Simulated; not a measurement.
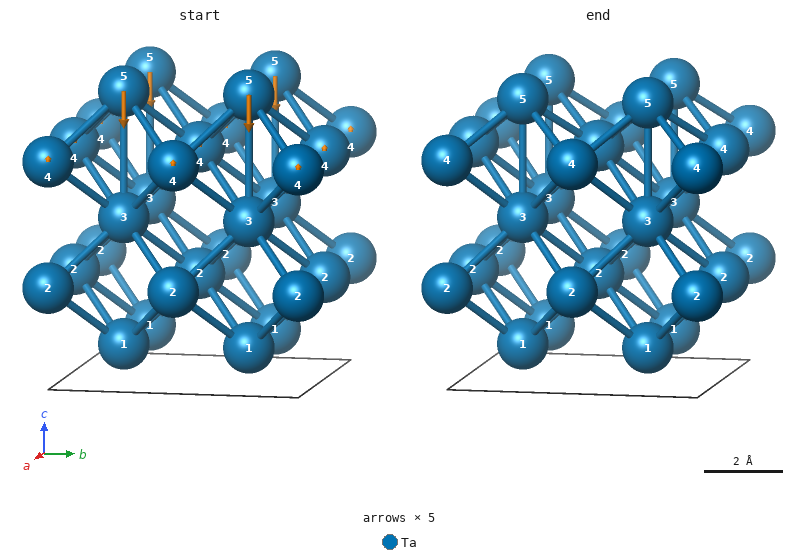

The structure of a slab of composition Ta (cut from the Im-3m phase) before (left) and after (right) a constrained relaxation, at one scale. The orange arrows give the displacements, 5 times their true length.

The picture is a ball-and-stick view of the 2 × 2 repeat of the cell, outlined in the plane, without the vacuum, seen slightly off an axis.

Case: clean slab, lower half held. The slab is the (1 0 0) face of Ta. 2 atoms are held fixed.

Computed with DFT PBEsol, scalar-relativistic, plane waves, PAW. Settings: plane-wave cutoff 420 eV; k-point mesh 9 × 9 × 1; occupations gaussian; smearing width 0.1 eV; no spin polarisation; dipole correction; atoms relaxed in a fixed cell; force threshold 0.03 eV/Å; at most 70 steps.

### Describe what moved and what it gained.

Ta5 moves most: 0.20 Å along the normal (−c). The cell stays as it was. Among the contacts that change: Ta3–Ta5 3.281 → 3.077 Å, Ta4–Ta5 2.841 → 2.715 Å, Ta2–Ta4 3.281 → 3.313 Å, Ta3–Ta4 2.841 → 2.856 Å. Bond angles that change, for instance: Ta4–Ta5–Ta4 109.5° → 117.4°, Ta4–Ta5–Ta4 70.5° → 74.3°. Over 5 geometry steps the energy falls by 0.182 eV per cell of the calculation. Largest force component left free by the constraints: 1.5 eV/Å at the start, 0.0013 eV/Å at the end.

Cost: a run of the PBEsol relaxation behind this (5 atoms in its input) took 3.9 min of wall time on one thread of Intel Xeon at 2.5 GHz (Skylake/Cascade Lake), with a peak memory of 0.48 GiB. The command was `dft run input.yaml --threads 1 --pin off --max-ram 2560MiB --backend cpu --events-out ev --progress --plain --runs-dir out`. The host was shared, and the program was a development build.
